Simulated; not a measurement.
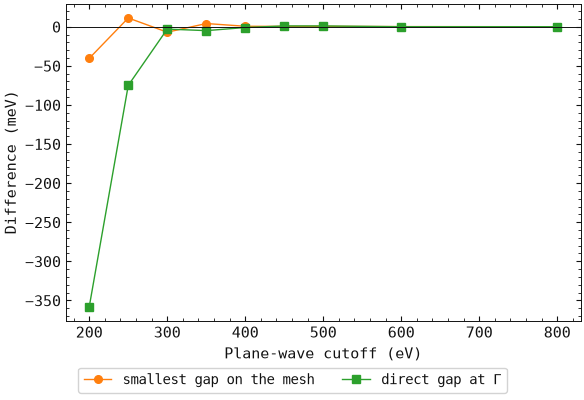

Gaps of RbO3Cl, space group R3m (No. 160), 5 atoms in the primitive cell (a = 6.092 Å, c = 8.173 Å (hexagonal axes)) as the plane-wave cutoff is raised, all else fixed but the density cutoff, which follows it. The plot shows differences from the last run. Method: PBEsol, built-in PAW, no spin polarisation, no spin-orbit coupling, 5×5×5 k mesh, Fermi-Dirac smearing of 0.05 eV.

> Which plane-wave cutoff is enough for 10 meV?

The smallest gap on the mesh starts −40 meV from the last run and stays within 10 meV of it from 300 eV on. The direct gap at Γ starts −358 meV from the last run and stays within 10 meV of it from 300 eV on.

| plane-wave cutoff | smallest gap on the mesh (eV) | direct gap at Γ (eV) |
| --- | --- | --- |
| 200 eV | 5.497 | 6.155 |
| 250 eV | 5.548 | 6.438 |
| 300 eV | 5.530 | 6.510 |
| 350 eV | 5.541 | 6.508 |
| 400 eV | 5.538 | 6.512 |
| 450 eV | 5.538 | 6.514 |
| 500 eV | 5.538 | 6.514 |
| 600 eV | 5.537 | 6.513 |
| 800 eV | 5.537 | 6.513 |

Forces of over 1 eV/Å show positions far from the minimum, so gaps and moduli don't describe the material at rest. The PAW data sets were made with another functional. LDA, GGA and most meta-GGA functionals understate gaps.

Run times: 9 timed runs behind this took 0.87 to 3.8 s of wall time each (median 1.8 s), on 2 threads of Arm Neoverse V2. Launch command: `dft run input.yaml --threads 2 --pin off --max-ram 5632MiB --backend cpu --events-out ev --progress --plain --runs-dir out`. The hosts were shared with other jobs. The program was a development build.
